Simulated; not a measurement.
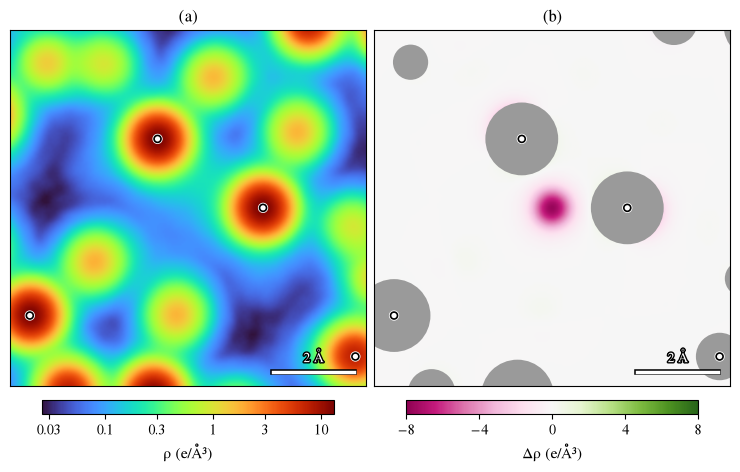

A point defect in In2O3, in a 40-site supercell (relaxed): (a) valence pseudo-density and (b) its difference from the perfect crystal, on a plane through the defect site (centre) and two of its neighbours; periodic copies of the defect may show near the edges. Circles mark nuclei; grey discs cover the cores in (b).

Host space group R-3c; k mesh 3×3×3, Gaussian smearing of 0.05 eV; spin-polarised. Periodic copies of the defect are only 8.0 Å apart, so its states may overlap. The defect started at one place with small seeded moments; other sites and spin states weren't tried.

The calculation used DFT PBE, scalar-relativistic, plane waves, PAW.

Question: Which defect is it: interstitial Li, an oxygen vacancy or an indium vacancy?

Answer: An oxygen vacancy: the site holds no atom, and the density that its bonds or shells gave is missing. Counted by group (filled d shells left out), the cell holds 6 valence electrons fewer than the perfect one, and no moment.

Run times: 4.8 min (neutral defect) and 8.9 s (perfect supercell), on 4 threads of AMD EPYC 7R43 64-Core Processor (Zen 3), on a shared host.
